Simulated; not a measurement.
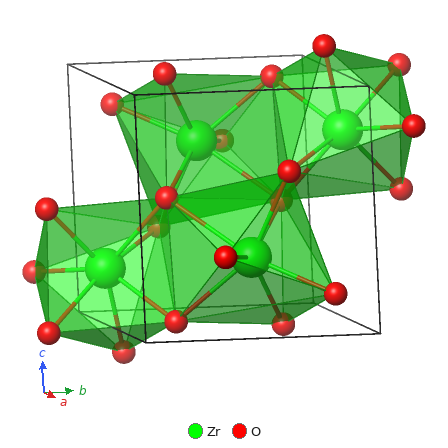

System: vacancy (removed O) in ZrO₂. The picture shows the cell.

Structure:
```yaml
crystal:
  lattice:
    - [5.12820, 0.00000, -0.00740]
    - [0.00000, 5.21130, 0.00000]
    - [-0.87700, 0.00000, 5.22230]
  atoms:
    - { symbol: Zr, position: [0.72280, 0.95680, 0.79060] }
    - { symbol: Zr, position: [0.72280, 0.54320, 0.29060] }
    - { symbol: Zr, position: [0.27720, 0.45680, 0.70940] }
    - { symbol: Zr, position: [0.27720, 0.04320, 0.20940] }
    - { symbol: O, position: [0.07000, 0.16340, 0.84120] }
    - { symbol: O, position: [0.07000, 0.33660, 0.34120] }
    - { symbol: O, position: [0.55140, 0.25770, 0.02030] }
    - { symbol: O, position: [0.44860, 0.75770, 0.47970] }
    - { symbol: O, position: [0.55140, 0.24230, 0.52030] }
    - { symbol: O, position: [0.44860, 0.74230, 0.97970] }
    - { symbol: O, position: [0.93000, 0.66340, 0.65880] }
    - { symbol: O, position: [0.93000, 0.83660, 0.15880] }
```

Calculation: charge states of a point defect in a periodic supercell, each relaxed, energies over the elements' standard states with the Fermi level at the host's valence band top, point-charge and potential alignment terms added, no band filling term, levels over that top; plane waves with PAW datasets; energies extrapolated to zero smearing. Level: PBEsol, allowed.

- host atoms in supercell: 48
- wave cutoff: 420 eV
- k mesh: 2×2×2
- occupations: Gaussian
- smearing width: 0.01 eV
- k shift: (0.5, 0.5, 0.5) (mesh steps)
- start displacement: 0 Å
- defect kind: vacancy
- removed element: O
- defect place: (0.5514, 0.2577, 0.0203) (fraction of the host cell vector)
- host gap: 3.588 eV
- static dielectric xx yy zz: (23.22, 21.39, 17.04)

Predict the formation energy of each charge state against the Fermi level.

The stable charge changes at 2.28 eV (+2/+1) and 2.55 eV (+1/0) above the valence band top. Of the charges run, the lowest is +2 at the valence band top, +2 at mid-gap and 0 at the conduction band bottom, 3.59 eV higher. With the Fermi level at mid-gap the formation energy is 4.9 eV against the elements' standard states.

```
charge  formation energy with the Fermi level at the valence band top (eV)
    +2                                                                1.32
    +1                                                                3.60
     0                                                                6.15
```

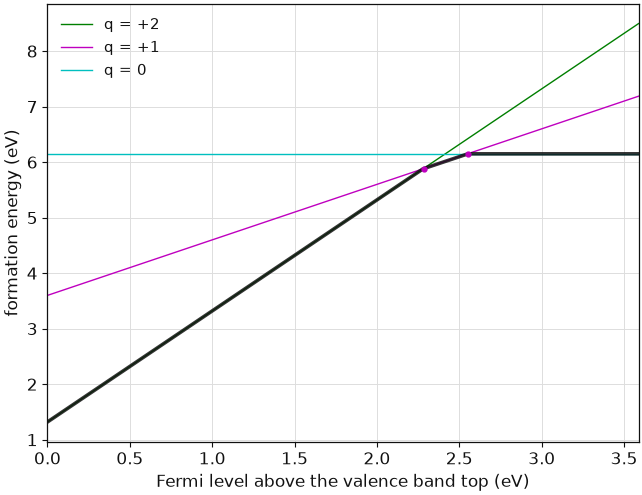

The thick line follows the lowest charge state; the axis spans the host's computed gap.

Keep in mind: charged cell in a neutralising background; coarse k mesh; potential alignment in doubt; small supercell; symmetry that the supercell leaves at the site kept.

Wall-clock times: PBEsol single point (48 atoms), 12 s; PBEsol relaxation (3 runs, 47 atoms), 2.5 to 6.5 min each. They ran on 4 threads of Arm Neoverse V2. Launch command: `dft run input.yaml --threads 4 --pin off --max-ram 10240MiB --backend cpu --events-out ev --progress --plain --runs-dir out`. The times give a sense of scale, and aren't a controlled comparison. The machines were shared with other jobs. The program was a development build.
